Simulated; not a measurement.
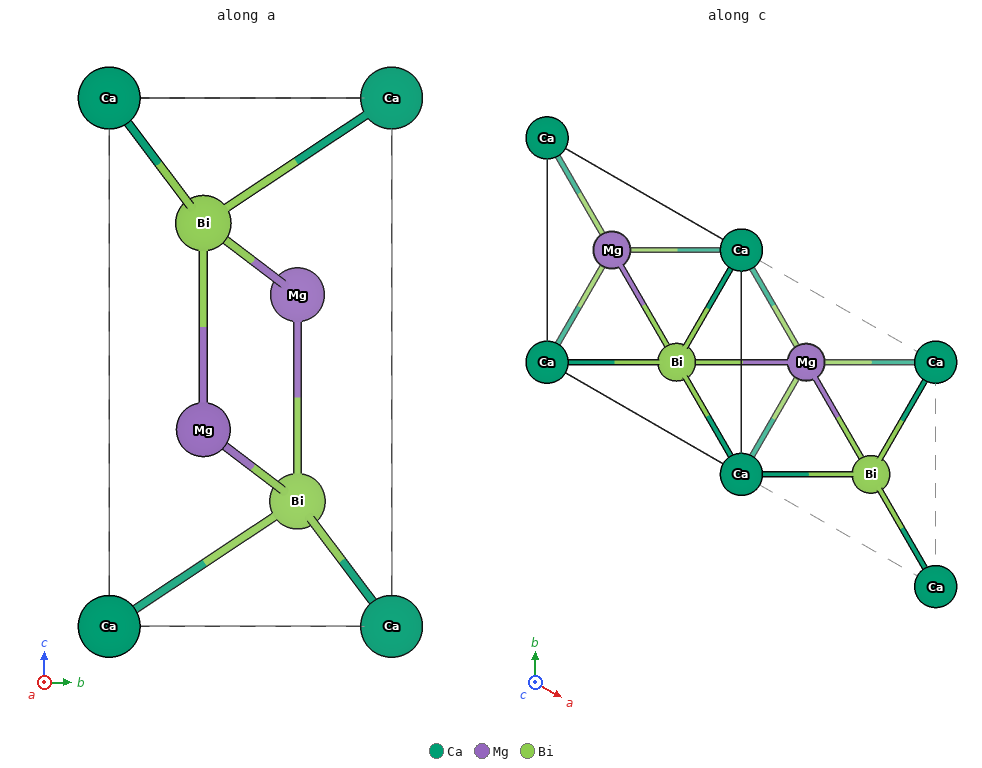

Shown here is a ball-and-stick view of the crystal, taken along the a axis and along the c axis. Shown are 2×1×1 repeats of the conventional unit cell, one of them outlined in solid lines.

CaMg2Bi2, space group P-3m1 (No. 164), a = 4.55 Å, b = 4.55 Å, c = 7.38 Å, α = 90.00°, β = 90.00°, γ = 120.00°.

The numbers come from DFT, r2SCAN, plane waves, PAW, using wavefunction cutoff 500 eV, the zone sampled with 6×6×4 points, no spin polarisation.

**Does it come out as a metal, or with a gap?**

A semiconductor at this level, with a gap of 1.04 eV, indirect; the smallest direct gap is 1.73 eV.

**What is the computed pressure?**

The computed pressure is 6.5 GPa (compressed: it would expand).

It goes back to a structure listed in the Materials Project. The cell was then strained or its atoms displaced on purpose. An electronic-structure calculation with the program was run on it.

At this level of theory the run's own cell isn't at rest (compressed, at 7 GPa), so its distances can differ from those at equilibrium, the more so the softer the solid.

Time and hardware: the r2SCAN single point behind this (5 atoms in its input) took 4.6 s (wall time) on 4 threads of Arm Neoverse V2, with a peak memory of 0.76 GiB. Launch command: `dft run input.yaml --threads 4 --pin off --max-ram 4608MiB --backend cpu --events-out ev --progress --plain --runs-dir out`. The host was shared with other jobs. The program was a development build.
